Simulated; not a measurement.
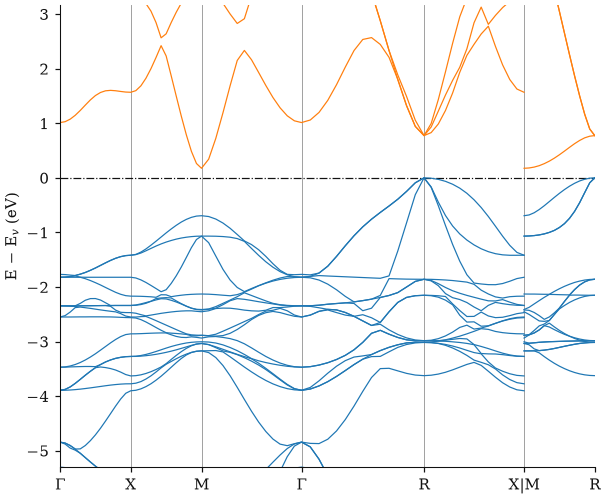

Band structure of Cu₃N, space group Pm-3m, 4 atoms in the cell (cubic a = 3.807 Å). PBE, built-in PAW, no spin polarisation, no spin-orbit coupling, 7×7×7 k mesh, 420 eV cutoff. Energies are counted from the top of the valence band.

The material is gapped. The gap along this path is 0.17 eV and indirect, from the valence-band top at R to the conduction-band bottom at M; the smallest direct gap is 0.70 eV, between M and R. Three bands meet at the valence-band top at R: it is triply degenerate (spin aside). The top valence band spans 1.8 eV and the lowest conduction band 2.6 eV. The direct gaps are 2.78 eV at Γ, 0.87 eV at M and 0.77 eV at R.

LDA, GGA and most meta-GGA functionals understate gaps.

Time and hardware: a run of the PBE band structure behind this (4 atoms in its input) needed 7.1 s (wall time) on one thread of Intel Xeon at 2.3 GHz, with a peak memory of 0.37 GiB. The host was shared with other jobs. The program was a development build.
